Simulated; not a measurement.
LiOsF6: single-point calculation

The run: single-point calculation of LiOsF6 (8 atoms in the cell). Method and program: DFT LDA, scalar-relativistic, plane waves, PAW, spin-polarised.

The structure derives from a Materials Project entry. It belongs to a series of runs on one base structure; here: functional LDA, a random strain and shift of atoms within the space group. Figures and captions count atoms from 1; the log counts them from 0 in places.

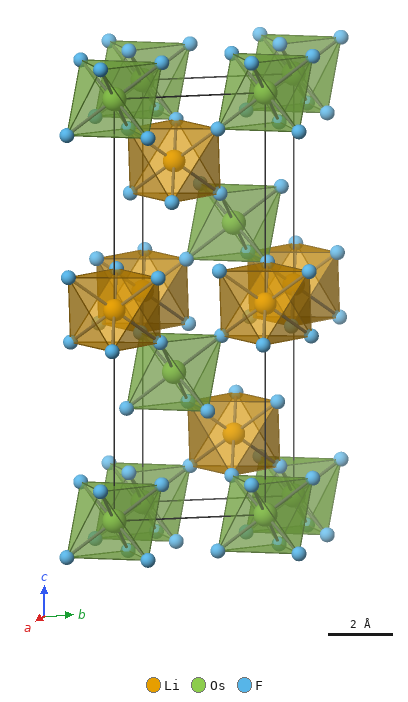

Fig. 1: The input geometry (polyhedral view of the cell 3 times as large as that of the calculation, set on its symmetry axes, seen slightly off an axis; polyhedra are completed across the faces of the cell).

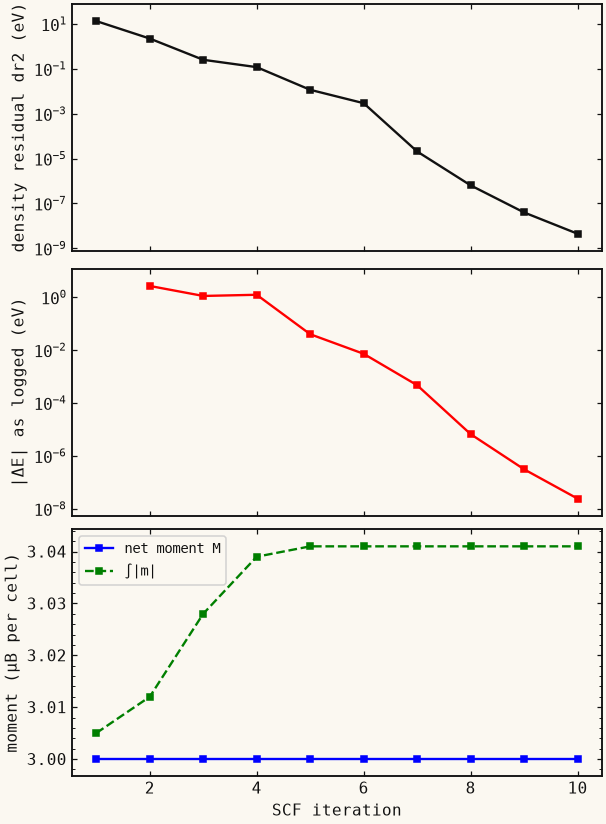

Fig. 2: Convergence of the self-consistent field: density residual dr2, size of the energy change and magnetic moment against the SCF iteration. The residual falls at every step. The net moment stays at 3.0 μB per cell.

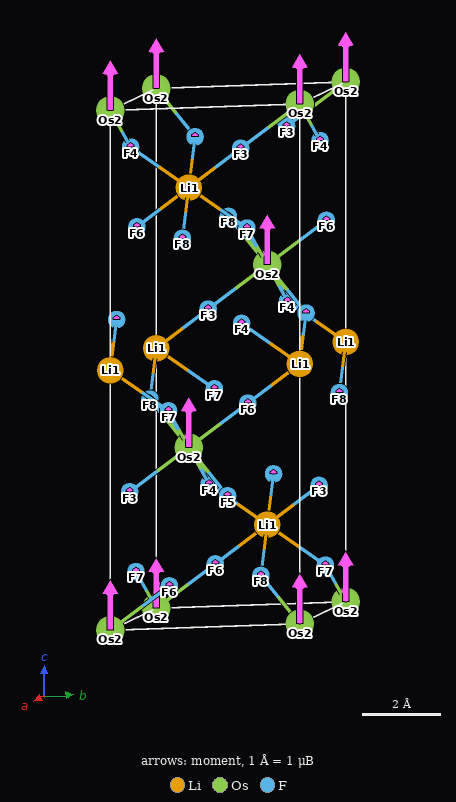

Fig. 3: Magnetic moments of the sites as pink arrows (ball-and-stick view of the cell 3 times as large as that of the calculation, set on its symmetry axes, seen slightly off an axis; atoms are numbered from 1 in the order of the input); small moments hardly show. The run is collinear, so the axis drawn is arbitrary. Site moments: Os2 (1.34 μB); all 6 F atoms (0.13 μB). They are counted near the atoms and needn't add up to the moment of the cell.

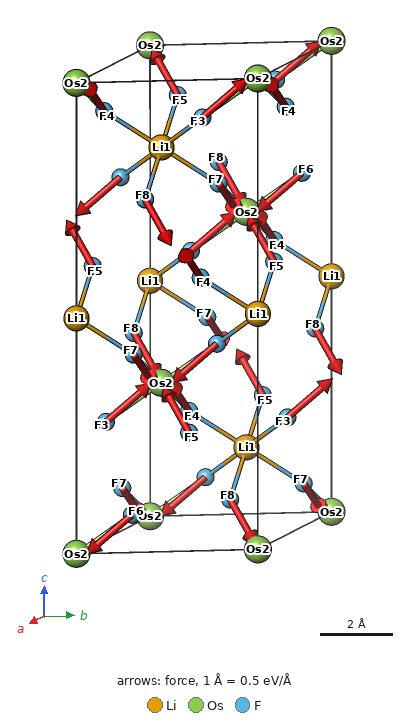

Fig. 4: Forces on the atoms as red arrows (ball-and-stick view of the cell 3 times as large as that of the calculation, set on its symmetry axes, seen slightly off an axis; atoms are numbered from 1 in the order of the input). The largest act on all 6 F atoms (0.84 eV/Å). The geometry is not a stationary point of this energy.

The input that produced these results follows, with the program's output.

The input:
```yaml
crystal:
  lattice:
    - [2.5441499612, 1.4688656649, 4.4905051713]
    - [-2.5441499612, 1.4688656649, 4.4905051713]
    - [0.0, -2.9377313299, 4.4905051713]
  atoms:
    - { symbol: Li, position: [0.5, 0.5, 0.5] }
    - { symbol: Os, position: [0.0, 0.0, 0.0], spin: 1.51 }
    - { symbol: F, position: [0.8787017461, 0.6341572262, 0.2383396987], spin: 0.13 }
    - { symbol: F, position: [0.6341572262, 0.2383396987, 0.8787017461], spin: 0.13 }
    - { symbol: F, position: [0.2383396987, 0.8787017461, 0.6341572262], spin: 0.13 }
    - { symbol: F, position: [0.1212982539, 0.3658427738, 0.7616603013], spin: 0.13 }
    - { symbol: F, position: [0.3658427738, 0.7616603013, 0.1212982539], spin: 0.13 }
    - { symbol: F, position: [0.7616603013, 0.1212982539, 0.3658427738], spin: 0.13 }
basis:
  ecutwfc: 420
kpoints:
  mp_grid: { grid: [9, 9, 9] }
hamiltonian:
  xc: lda
scf:
  occupations: { method: gaussian, width: 0.02 }
output:
  forces: true
  stress: true
  eigenvalues: true
  populations: true
magnetization:
  spin_polarized: true
```

Run as:
```bash
dft run input.yaml --threads 1 --pin off --max-ram 2560MiB --backend cpu --events-out ev --progress --plain --runs-dir out
```

Log:
```
Engine: dft, x86_64-unknown-linux-gnu
Pseudopotentials: kind: paw
Pseudopotential: Li, paw, valence charge 3, recommended cutoff 420 eV (normal), Li.paw
Pseudopotential: Os, paw, valence charge 16, recommended cutoff 420 eV (normal), Os.paw
Pseudopotential: F, paw, valence charge 7, recommended cutoff 420 eV (normal), F.paw
Functional definition: SPW92
  exchange = slater_x
  correlation = pw_c
Crystal: 8 atoms, lattice volume = 100.686 Å³
Basis set: ecut = 420 eV, 1935 PW (Γ)
Bands: 40, of which v1, the nominal top of the filled ones, is band 31 counted from 1 (30 counted from 0)
Symmetry: 6 space group operations
Space group: R-3 (ITA 148), of the structure as read, at distance tolerance 4.7e-5 Å
Magnetic group: BNS 148.17 (UNI 1247), of the structure as read, at distance tolerance 4.7e-5 Å
k-points: 125 of 729
Non-local potential: Li, projectors of the file, l = 0: 3, l = 1: 2, l = 2: 1
Non-local potential: Os, projectors of the file, l = 0: 3, l = 1: 2, l = 2: 2, l = 3: 1
Non-local potential: F, projectors of the file, l = 0: 2, l = 1: 2, l = 2: 1
PAW form: soft (Blöchl's): semilocal exchange-correlation on the pseudo side does not see the compensation charge
PAW frozen core: Os, regenerated for the run's functional, and the local potential with it (the file was generated under x = pbe(κ = 0.804, μ = 0.2195149727645171), c = pbe(β = 0.06672455060314922))
PAW frozen core: F, regenerated for the run's functional, and the local potential with it (the file was generated under x = pbe(κ = 0.804, μ = 0.2195149727645171), c = pbe(β = 0.06672455060314922))
PAW one-centre angular grid: Li, 110 points (default); XC on 64 Gauss nodes
PAW one-centre angular grid: Os, 590 points (default); XC on 64 Gauss nodes
PAW one-centre angular grid: F, 110 points (default); XC on 64 Gauss nodes
Initial density: superposition of atomic densities (chi_scale 0.1, normalization cell, long waves kept (reshape's long-wave potential 0.08 eV rms))
Starting moments: Σ|m| = 2.29 μB on 7 of 8 sites
Initial wavefunctions: pseudopotential atomic-orbital guess
Functional: x = slater, c = lda
SCF iter   1: F=—  HF=-16082.712272 eV  |F-HF|=—  |Δ(HF+E_count)|=         —  Δρ=6.60e-2 (↑6.60e-2 ↓5.51e-2)  dr2=1.36e1  dr2_m=5.14e-1  M=3.000 μB ∫|m|=3.005 μB  β_m=0.30  ethr=3.10e-3  ⟨swp⟩=6.1  Hψ=39955  notcnv=0
Mixer restart at iter 1: flushing history
preconditioner: auto → Resta (q_TF=auto, 2.510 Å⁻¹)  ε∞=3.9  [insulator: Δε(μ)=0.070 eV  Ē_g=15.638 eV  σ=0.020 eV  W_gap=0.99  n_scr=26 (ndim 8)  ℏωp=26.4 eV  f_vac=0.096  D(μ)=0.03/eV (n_scr^D=0)  ε∞_Penn≈3.9]
spin=Collinear: Resta preconditioning applied to the charge; magnetization (m = ρ↑ − ρ↓) channel mixes plain (no charge-response kernel on spin).
SCF iter   2: F=—  HF=-16080.065545 eV  |F-HF|=—  |Δ(HF+E_count)|=    2.65e0  Δρ=3.83e-2 (↑3.83e-2 ↓1.78e-2)  dr2=2.26e0  dr2_m=2.98e-1  M=3.000 μB ∫|m|=3.012 μB  β_m=0.40  ethr=3.10e-3  ⟨swp⟩=3.0  Hψ=21673  notcnv=0  defer=1081
SCF iter   3: F=—  HF=-16081.172634 eV  |F-HF|=—  |Δ(HF+E_count)|=    1.11e0  Δρ=1.56e-2 (↑1.56e-2 ↓1.24e-2)  dr2=2.55e-1  dr2_m=9.95e-2  M=3.000 μB ∫|m|=3.028 μB  β_m=0.70  ethr=3.10e-3  ⟨swp⟩=2.0  Hψ=13709  notcnv=0  defer=1055
SCF iter   4: F=—  HF=-16082.405479 eV  |F-HF|=—  |Δ(HF+E_count)|=    1.23e0  Δρ=7.22e-3 (↑3.33e-3 ↓7.22e-3)  dr2=1.20e-1  dr2_m=1.11e-2  M=3.000 μB ∫|m|=3.039 μB  β_m=0.85  ethr=4.18e-4  ⟨swp⟩=2.3  Hψ=17166  notcnv=0  defer=1051
SCF iter   5: F=—  HF=-16082.445171 eV  |F-HF|=—  |Δ(HF+E_count)|=   3.97e-2  Δρ=2.20e-3 (↑1.17e-3 ↓2.20e-3)  dr2=1.17e-2  dr2_m=4.73e-4  M=3.000 μB ∫|m|=3.041 μB  β_m=0.86  ethr=1.97e-4  ⟨swp⟩=3.1  Hψ=19744  notcnv=0  defer=1051
SCF iter   6: F=—  HF=-16082.452384 eV  |F-HF|=—  |Δ(HF+E_count)|=   7.21e-3  Δρ=1.08e-3 (↑4.25e-4 ↓1.08e-3)  dr2=2.96e-3  dr2_m=1.37e-4  M=3.000 μB ∫|m|=3.041 μB  β_m=0.93  ethr=1.91e-5  ⟨swp⟩=2.9  Hψ=19788  notcnv=0  defer=1051
SCF iter   7: F=—  HF=-16082.452852 eV  |F-HF|=—  |Δ(HF+E_count)|=   4.68e-4  Δρ=8.40e-5 (↑8.40e-5 ↓7.52e-5)  dr2=2.08e-5  dr2_m=9.09e-7  M=3.000 μB ∫|m|=3.041 μB  β_m=0.92  ethr=4.86e-6  ⟨swp⟩=2.0  Hψ=15647  notcnv=0  defer=1051
SCF iter   8: F=—  HF=-16082.452846 eV  |F-HF|=—  |Δ(HF+E_count)|=   6.63e-6  Δρ=1.55e-5 (↑1.37e-5 ↓1.55e-5)  dr2=6.42e-7  dr2_m=2.13e-8  M=3.000 μB ∫|m|=3.041 μB  β_m=0.96  ethr=3.41e-8  ⟨swp⟩=2.0  Hψ=17463  notcnv=0  defer=1051
SCF iter   9: F=—  HF=-16082.452846 eV  |F-HF|=—  |Δ(HF+E_count)|=   3.10e-7  Δρ=3.64e-6 (↑3.64e-6 ↓3.22e-6)  dr2=3.97e-8  dr2_m=1.97e-9  M=3.000 μB ∫|m|=3.041 μB  β_m=0.98  ethr=1.05e-9  ⟨swp⟩=2.0  Hψ=16758  notcnv=0  defer=1051
SCF iter  10: F=-16082.452846 eV  HF=-16082.452846 eV  |F-HF|=1.79e-9  |Δ(HF+E_count)|=   2.41e-8  Δρ=1.04e-6 (↑7.12e-7 ↓1.04e-6)  dr2=4.46e-9  dr2_m=1.13e-10  M=3.000 μB ∫|m|=3.041 μB  ethr=6.51e-11  ⟨swp⟩=8.4  Hψ=41861  notcnv=0
SCF 1 converged in 10 iterations: F = -16082.452846 eV  dr2 = 4.46e-9
  greatest PAW one-centre occupation: 1.000 electrons in one spin orbital (limit 2), on the Li atom at site 0 (counted from 0), in its partial waves of l = 0
SCF converged after 10 iterations
Magnetization: 3.0000 μB (32.0000 up, 29.0000 down)
Absolute magnetization: 3.0454 μB (∫|ρ↑−ρ↓|, with the PAW one-centre terms)
Spin contamination: 0.0037 ħ² per cell (⟨S²⟩ above its minimum at these occupations)
Per-site moments (μB) at R_I (Å): [(0.0020611196954609832, 0.8225207404169592), (1.344520707871614, 0.7869549464668678), (0.1309375570465626, 0.7869549464668678), (0.1309375570465627, 0.786954946466868), (0.1309375570465623, 0.7869549464668679), (0.13093755704656276, 0.7869549464668678), (0.1309375570465628, 0.7869549464668678), (0.13093755704656235, 0.7869549464668679)]
Free energy (F): -16082.452846 eV
Harris-Foulkes:  -16082.452846 eV  (|F-HF|=1.79e-9)
Internal energy: -16082.452846 eV  (E = F + TS)
E sigma→0 (E₀):  -16082.452846 eV
Fermi energy:    3.687536 eV
--- Per-component energies (eV) ---
  E_band       = -782.816832
  E_kinetic    = 1799.745649
  E_local      = -5972.848849  (includes V_loc(G=0)·N_el)
  E_nonlocal   = 426.555819
  E_hartree    = 2241.113739
  E_xc         = -735.224697
  E_vxc        = -892.609839  (∫ρ·V_xc dr)
  E_paw        = -9888.801356  (= ΣΔE_a)
  E_vpaw       = -625.897635  (= ΣTr[D̂ρ^β])
  E_aug_tail   = 0.011967  (compensation charges beyond the density's cutoff)
  E_ewald      = -3954.047362
  E_core_change = 1.042244  (= ΣΔE_core)
  E_smearing   = -0.000000  (= −TS)
  E_closure    = 0.000000  (closes the sum)
  Σ components = -16082.452846   (vs F -16082.452846, Δ=0.00e0)
--- Forces (eV/Å), atoms counted from 1 ---
  atom   1  Li     0.00000000     0.00000000     0.00000000
  atom   2  Os     0.00000000    -0.00000000    -0.00000000
  atom   3  F     -0.30931823     0.56083186     0.54947137
  atom   4  F      0.64035375    -0.01253849     0.54947137
  atom   5  F     -0.33103553    -0.54829337     0.54947137
  atom   6  F      0.30931823    -0.56083186    -0.54947137
  atom   7  F     -0.64035375     0.01253849    -0.54947137
  atom   8  F      0.33103553     0.54829337    -0.54947137
  max |Σ_I F_I| component: 3.33e-16 eV/Å
--- Stress (GPa, compression-positive) ---
       -6.779030      -0.000000      -0.000000
        0.000000      -6.779030       0.000000
       -0.000000       0.000000      -7.427688
  P = ⅓ Tr σ = -6.9952 GPa (-69.952 kbar)
--- Band table (eV; the first three rows and the last of 250) ---
  k-point 0 ↑: bands = ["-85.1847", "-44.6097", "-44.6041", "-44.6041", "-38.8044", "-20.0050", "-19.4361", "-19.4361", "-19.0389", "-19.0093", "-19.0093", "-3.8843", "-3.8843", "-3.6826", "-3.2293", "-3.0569", "-3.0569", "-2.1456", "-2.1456", "-1.8339", "-0.7388", "-0.2194", "-0.2023", "-0.2023", "-0.0172", "-0.0172", "-0.0042", "0.1759", "0.1759", "2.9352", "2.9884", "2.9884", "7.2501", "7.2501", "8.6251", "14.0540", "14.9956", "15.6109", "15.6109", "16.2392"]
  k-point 1 ↑: bands = ["-85.1847", "-44.6097", "-44.6041", "-44.6041", "-38.8044", "-19.9857", "-19.4457", "-19.4396", "-19.0399", "-19.0217", "-19.0038", "-3.9190", "-3.8942", "-3.6658", "-3.2139", "-3.0920", "-3.0509", "-2.1430", "-2.0256", "-1.7705", "-0.7182", "-0.3116", "-0.2458", "-0.1844", "-0.0757", "-0.0651", "-0.0265", "0.1795", "0.1936", "2.9530", "2.9764", "3.0073", "7.2166", "7.2351", "8.7920", "14.1649", "14.7925", "15.2365", "15.5513", "16.2688"]
  k-point 2 ↑: bands = ["-85.1847", "-44.6097", "-44.6042", "-44.6041", "-38.8043", "-19.9330", "-19.4682", "-19.4479", "-19.0890", "-19.0146", "-18.9883", "-4.0067", "-3.9333", "-3.6362", "-3.2042", "-3.0550", "-2.9930", "-2.1590", "-1.8027", "-1.6067", "-0.6867", "-0.5116", "-0.4715", "-0.2086", "-0.1331", "-0.0571", "-0.0350", "0.1567", "0.1910", "2.9393", "2.9803", "3.0653", "7.1254", "7.2009", "9.2655", "13.9181", "14.5165", "15.0735", "15.3991", "16.2237"]
  k-point 124 ↓: bands = ["-84.0999", "-43.3299", "-43.3057", "-43.3057", "-38.8006", "-19.5444", "-19.2338", "-19.2196", "-19.0038", "-18.7404", "-18.7257", "-3.8116", "-3.7950", "-3.1193", "-2.2560", "-2.2463", "-2.2240", "-1.7379", "-1.3966", "-1.3402", "-0.8336", "-0.4012", "-0.3760", "-0.1990", "0.0305", "0.1688", "0.2034", "0.3736", "0.3802", "4.2981", "4.3291", "4.3433", "7.7661", "7.7757", "10.7263", "12.1147", "15.1021", "15.6708", "15.9329", "16.4192"]
--- Löwdin populations: 8 sites ---
  site symbol       q [e]    m [muB]
     0     Li      2.2651    -0.0002
     1     Os     13.8879     2.0554
     2      F      7.4322     0.1504
     3      F      7.4322     0.1504
     4      F      7.4322     0.1504
     5      F      7.4322     0.1504
     6      F      7.4322     0.1504
     7      F      7.4322     0.1504
  spilling = 0.004164 (of n_electrons = 61.000000)
```

Results in brief:

```json
{"quantity": "outcome", "value": "converged"}
{"quantity": "space group (tolerance 0.01 Å)", "value": "R-3 (148)"}
{"quantity": "electrons treated", "value": "61"}
{"quantity": "free energy", "value": "−16082.4528 eV"}
{"quantity": "Fermi energy", "value": "3.688 eV"}
{"quantity": "gap on the k-point mesh", "value": "0.82 eV"}
{"quantity": "net moment of the cell", "value": "3.00 μB"}
{"quantity": "integrated absolute moment", "value": "3.05 μB"}
{"quantity": "pressure", "value": "−7.00 GPa"}
{"quantity": "largest force (length of the vector)", "value": "0.844 eV/Å"}
{"quantity": "hardware", "value": "1 thread of Intel Xeon (Sapphire Rapids), 176 GiB of memory available, shared host"}
{"quantity": "wall time", "value": "64 s"}
{"quantity": "peak memory", "value": "0.9 GiB"}
```

Spin–orbit coupling is left out, which matters for Os. The cell is under a tension of 7.0 GPa at this level, so it is not at its equilibrium volume.
